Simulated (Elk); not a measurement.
## TiS: 7 runs along one coordinate

System: TiS (P-6m2, 2 atoms in the cell).
Method: Kohn-Sham DFT of a periodic cell, LDA, APW+lo converged, no spin polarisation (Elk 11.2.3 (patched build)).

The 7 runs differ only in the geometry, by an even scaling of the cell at fixed fractional positions. The structure derives from a Materials Project entry.

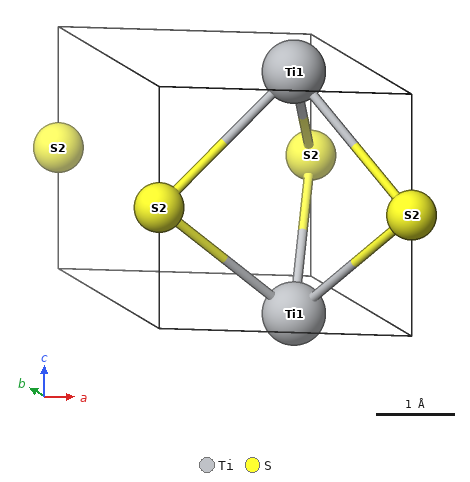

Figure 1. The structure of run 4 (ball-and-stick view of the cell of the calculation, seen slightly off an axis; atoms are numbered from 1 in the order of the input). An atom can appear more than once, as a periodic image.

**Input of run 4**
```
tasks
  0

xctype
  3

rgkmax
  10.0

gmaxvr
  20.0

lmaxapw
  10

lmaxo
  10

nrmtscf
  1.5

nxlo
  2

lorbcnd
  .true.

nempty
  8

epspot
  1e-06

epsengy
  1e-05

maxscl
  120

stype
  3

swidth
  0.001837466

tforce
  .true.

sppath
  './'

avec
  6.17405797941 0.00000000000 0.00000000000
  -3.08702898980 5.34689105465 0.00000000000
  0.00000000000 0.00000000000 6.07936631381

atoms
  2
  'Ti.in'
  1
  0.6666666667 0.3333333333 0.0000000000   0.000 0.000 0.000
  'S.in'
  1
  0.0000000000 0.0000000000 0.5000000000   0.000 0.000 0.000

ngridk
  9 9 8
```

Command:
```bash
OMP_NUM_THREADS=2 elk
```

Run 3 has the same physical settings and fractional positions; its lattice vectors (Å) are:
```
   3.245243    0.000000    0.000000
  -1.622621    2.810463    0.000000
   0.000000    0.000000    3.195470
```

**Results, with one run withheld**

```tsv
run	volume per atom (Å³)	free energy per atom, from the lowest run given (meV)
1	13.978	0.00
2	14.275	3.10
3	14.572	?
4	14.870	26.62
5	15.167	45.84
6	15.465	69.34
7	15.762	96.59
```

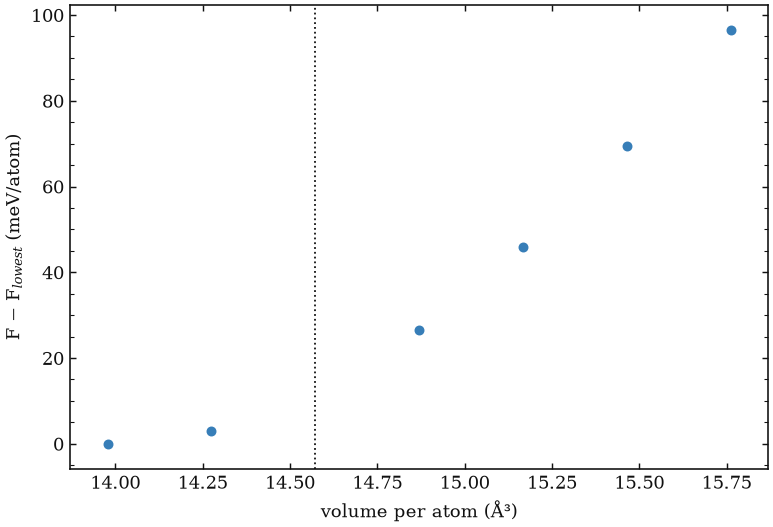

Figure 2. Free energy per atom of the runs given; the dotted line marks run 3.

Fit the runs given and predict run 3.

A cubic polynomial in V^(−2/3) (the Birch–Murnaghan form), fitted to the 6 runs given, misses them by at most 0.02 meV per atom. With x = V^(−2/3) − 0.16517 Å⁻², it reads F = 28.199 − 7894.5 x + 5.4814e+05 x² + 6.1913e+05 x³ (meV per atom). At run 3 it gives 12.17 meV per atom, and the run itself gives 12.12. The fit has its minimum at 13.984 Å³ per atom, where V d²F/dV² gives 170 GPa. Cell shape and fractional positions are held, so this is the stiffness under even scaling; the relaxed bulk modulus wasn't computed.

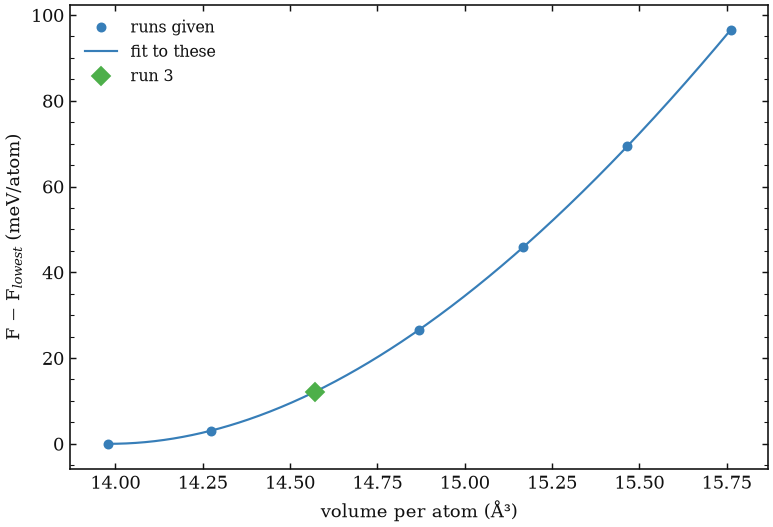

Figure 3. The fit and the withheld run.

**End of the output (run 3)**
```
[...]

Charges :
 core                        :    20.00000000
 valence                     :    18.00000000
 interstitial                :    3.392185128
 muffin-tins (core leakage)
  species : 1 (Ti)
   atom 1                    :    20.23855888     ( -0.7469365446E-06)
  species : 2 (S)
   atom 1                    :    14.36925600     (  0.1400035029E-03)
 total in muffin-tins        :    34.60781487
 total calculated charge     :    37.99986308
 total charge                :    38.00000000
 error                       :   0.1369198409E-03

┌──────────────────────────────┐
│ Self-consistent loop stopped │
└──────────────────────────────┘

Warning : core states of species 2 leak from the muffin-tin :   0.1400035029E-03

Wrote STATE.OUT

Forces :
 species :    1 (Ti)
  atom :    1
   Hellmann-Feynman          :    -0.00000000    0.00000000    0.00000000
   IBS                       :     0.00000000    0.00000000    0.00000000
   total force               :     0.00000000    0.00000000    0.00000000
   total magnitude           :     0.00000000
 species :    2 (S)
  atom :    1
   Hellmann-Feynman          :    -0.00000000    0.00000000    0.00000000
   IBS                       :     0.00000000   -0.00000000    0.00000000
   total force               :    -0.00000000    0.00000000    0.00000000
   total magnitude           :     0.00000000
```

The program warns: core states of species 2 leak from the muffin-tin.

Run times: 7 timed runs behind this (LDA equation of state; inputs of 2 atoms) took 3.1 to 3.9 min of wall time each (median 3.5 min), on 2 threads of Arm Neoverse V1. The hosts were shared, so the times are rough.
